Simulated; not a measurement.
System: Ge.

The calculation's input:

```
crystal:
  lattice:
    - [-3.469663098, 3.469663098, 3.469663098]
    - [3.469663098, -3.469663098, 3.469663098]
    - [3.469663098, 3.469663098, -3.469663098]
  atoms:
    - { symbol: Ge, position: [0.5, 0.0, 0.7958385093] }
    - { symbol: Ge, position: [0.7958385093, 0.5, 0.0] }
    - { symbol: Ge, position: [0.0, 0.7958385093, 0.5] }
    - { symbol: Ge, position: [0.7041614907, 0.7041614907, 0.7041614907] }
    - { symbol: Ge, position: [0.5, 0.0, 0.2041614907] }
    - { symbol: Ge, position: [0.2041614907, 0.5, 0.0] }
    - { symbol: Ge, position: [0.0, 0.2041614907, 0.5] }
    - { symbol: Ge, position: [0.2958385093, 0.2958385093, 0.2958385093] }
basis:
  ecutwfc: 420
kpoints:
  mp_grid: { grid: [8, 8, 8] }
hamiltonian:
  xc: pbesol
scf:
  occupations: { method: gaussian, width: 0.15 }
output:
  forces: true
  stress: true
  eigenvalues: true
  write_density: true
  write_potential: true
  elf: true
  volumetric_format: npy
```

Launched as:

```sh
dft run input.yaml --threads 2 --pin off --max-ram 5120MiB --backend cpu --events-out ev --progress --plain --runs-dir out
```

Below, planes, directions and counts refer to the conventional cell (a = 6.94 Å, b = 6.94 Å, c = 6.94 Å, α = 90.00°, β = 90.00°, γ = 90.00°).

Space group Ia-3; a cell that goes back to a database of computed crystals (as listed there, or changed since), not necessarily the ambient phase.

All numbers below come from DFT PBEsol, scalar-relativistic, plane waves, PAW.

**What can the converged valence pseudo-density and electron localisation function tell about the bonding?**

Ge–Ge (2.49 Å): the density is about 0.46 e/Å³ at the midpoint; the ELF peaks at about 0.75 between the atoms.

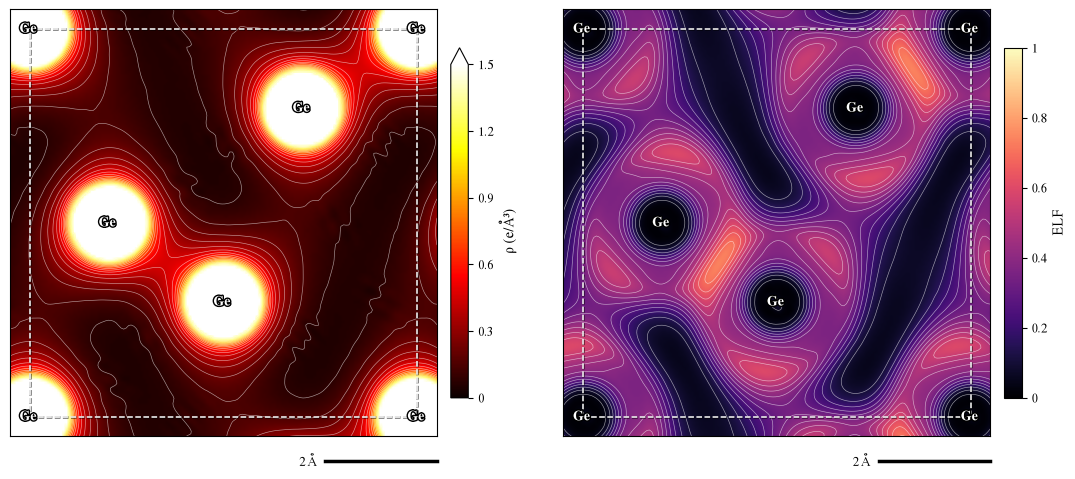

Computed valence pseudo-density and electron localisation function on the (100) plane of the conventional cell, in this order. 

In a PAW calculation such maps are meaningful between the atoms, not at the nuclei.

Time and hardware: the PBEsol single point behind this (8 atoms in its input) took 14 s of wall time on 2 threads of Arm Neoverse V2, with a peak memory of 0.63 GiB. The host was shared with other jobs. The program was a development build.
